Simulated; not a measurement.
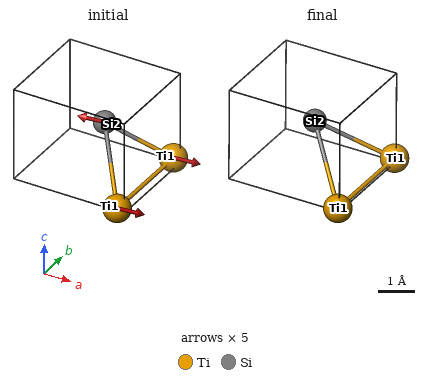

The structure of a crystal of TiSi (set up in P1) before (left) and after (right) a relaxation, at one scale. The red arrows give the displacements (the part carried along by the change of the cell is left out), 5 times their true length.

Style: ball-and-stick. Shown: the cell of the calculation, from a free direction.

Case: input fault: a relaxation cut at too few steps.

Theory: DFT r2SCAN, scalar-relativistic, plane waves, PAW. Set-up: plane-wave cutoff 500 eV; k-point mesh 6 × 8 × 8; occupations gaussian; smearing width 0.1 eV; no spin polarisation; cell and atoms relaxed; force threshold 0.005 eV/Å; at most 3 steps.

**Summarise the run.**

The relaxation stopped without meeting its thresholds, so the last structure isn't shown to be converged. It used up its limit of 3 steps. The largest moves relative to the cell, 0.17 Å, are those of Ti1 and Si2. Ti1 goes along [2 3 −2]. By element the largest moves are Ti 0.17 Å, Si 0.17 Å. The volume changes by −0.8 %, with a 3.799 → 3.790 Å (−0.2 %), b 2.800 → 2.795 Å (−0.2 %), c 2.800 → 2.789 Å (−0.4 %), α 80.4° → 80.6°, β 90.0° → 89.0°, γ 90.0° → 89.2°. Near-neighbour distances that change, for instance: Ti1–Si2 3.027 → 2.688 Å, Ti1–Si2 (another image) 2.225 → 2.541 Å, Ti1–Si2 (another image) 2.578 → 2.774 Å, Ti1–Si2 (another image) 3.176 → 2.985 Å. The space group stays P1 (No. 1). After 2 geometry steps the energy has fallen by 344 meV per atom. Largest force component: 3.2 eV/Å at the start, 0.44 eV/Å at the end. The pressure goes from 9.49 to −0.28 GPa. The run took 65 s on 1 thread of Intel(R) Xeon(R) Platinum 8259CL CPU @ 2.50GHz (Skylake/Cascade Lake), with other jobs on the host, peak memory 0.53 GiB.
